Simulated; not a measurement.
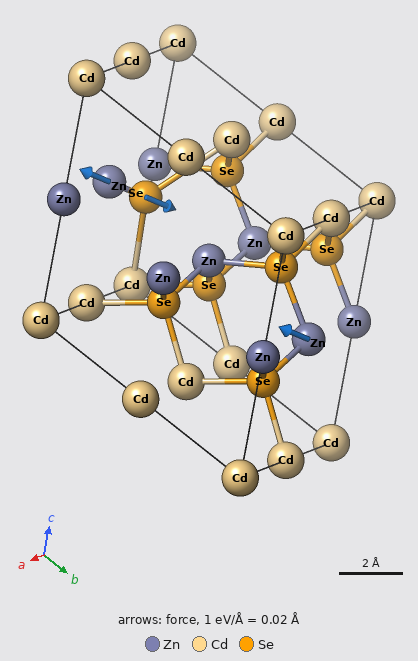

Starting geometry of a defect cell of composition Zn4Cd4Se7 (cell charge +2) (started half-way along a vacancy jump, in the symmetry of that start) with the computed forces as blue arrows. A ball-and-stick model of the cell of the calculation, seen slightly off an axis.

Level of theory: DFT PBEsol, scalar-relativistic, plane waves, PAW. Settings: plane-wave cutoff 420 eV; k-point mesh 4 × 4 × 4; occupations gaussian; smearing width 0.05 eV; no spin polarisation; atoms relaxed in a fixed cell; force threshold 0.02 eV/Å; at most 60 steps.

> What follows when this structure is relaxed?

It isn't relaxed: the largest force vector, on a Se atom, is 61.99 eV/Å. The final displacements follow the starting forces only in part (cosine between the two patterns 0.41). A Zn atom moves most: 0.71 Å along [1 −1 0]. By element the largest moves are Zn 0.71 Å, Se 0.48 Å, Cd 0.47 Å. The lattice vectors keep their values. Near-neighbour distances that change, for instance: Se–Zn 1.457 → 2.393 Å, Cd–Se 3.296 → 2.772 Å, Cd–Se 2.618 → 2.455 Å, Cd–Se 2.618 → 2.719 Å. Bond angles that change, for instance: Se–Cd–Se 112.4° → 146.2°, Se–Zn–Se 107.3° → 136.1°, Zn–Se–Cd 109.7° → 134.9°. The energy falls by 15.313 eV per cell of the calculation in 9 geometry steps. Largest force component: 44 eV/Å at the start, 0.0065 eV/Å at the end.

Limits of the set-up: the periodic images lie only 8.2 Å apart, so the values are limited by the cell's size; the cell is charged, on a uniform background, and energies carry no finite-size correction.

The PBEsol relaxation behind this (15 atoms in its input) took 11 min (wall time) on 4 threads of AMD EPYC 7R43 (Zen 3), with a peak memory of 2.1 GiB. Command: `dft run input.yaml --threads 4 --pin off --max-ram 9216MiB --backend cpu --events-out ev --progress --plain --runs-dir out`. The host was shared, and the program was a development build.
